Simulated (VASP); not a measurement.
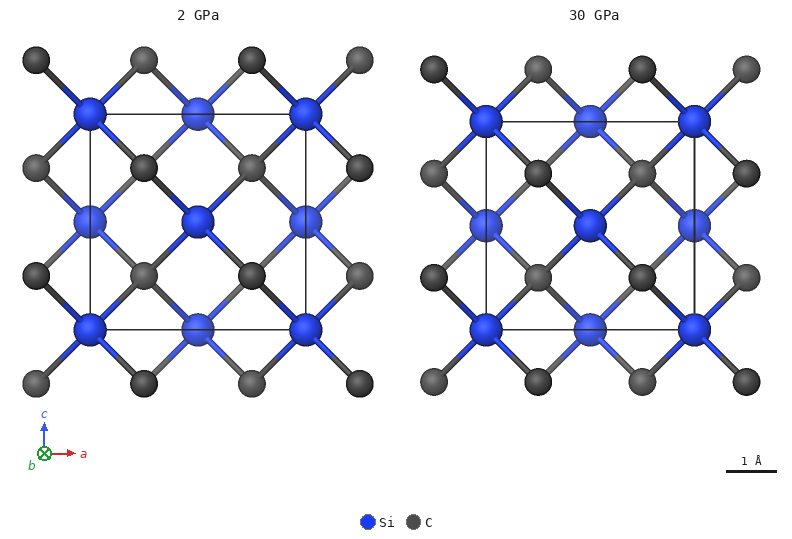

Crystalline SiC (set up in F-43m), relaxed (cell and atoms) at several target pressures. The picture shows the first and the last member. The picture is a ball-and-stick view of the conventional cell (4 times the calculation's cell), seen along the b axis. Lengths and directions refer to the drawn axes.

Computed with VASP 6.6.1: PBE, VASP PAW PBE potentials, recommended. (plane-wave cutoff 600 eV; k-point mesh 10 × 10 × 10; occupations fermi-dirac; smearing width 0.05 eV; no spin polarisation)

| pressure (GPa) | volume (Å³/atom) | a (Å) |
| --- | --- | --- |
| 2 | 10.396 | 4.365 |
| 5 | ? | ? |
| 10 | 10.050 | 4.316 |
| 20 | 9.682 | 4.263 |
| 30 | 9.367 | 4.216 |

**Estimate the missing row from the others, and compare with the calculation.**

A parabola through three neighbouring rows (2, 10, 20) gives, with Lagrange weights, (0.5208)(10.396) + (0.5625)(10.050) + (−0.0833)(9.682) = 10.261 Å³/atom. The calculation gives 10.258 Å³/atom (a = 4.346 Å). The estimate is 0.003 Å³/atom too high. From the first member to the last: C–Si 1.890 → 1.826 Å.

The whole series:

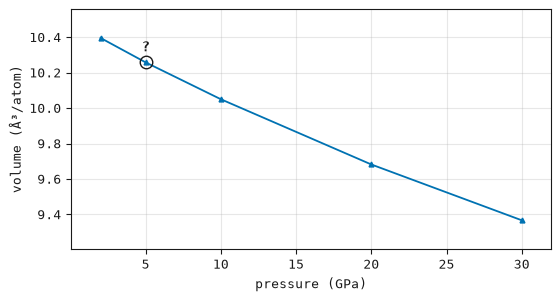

Time and hardware: 5 timed runs behind this (PBE cell relaxation; inputs of 2 atoms) took 14 to 29 s of wall time each (median 20 s), on one MPI rank of Intel Xeon 6975P-C (Granite Rapids). Launch command: `mpirun -np 1 vasp_std > vasp.out`. The hosts were shared, so the times are rough.
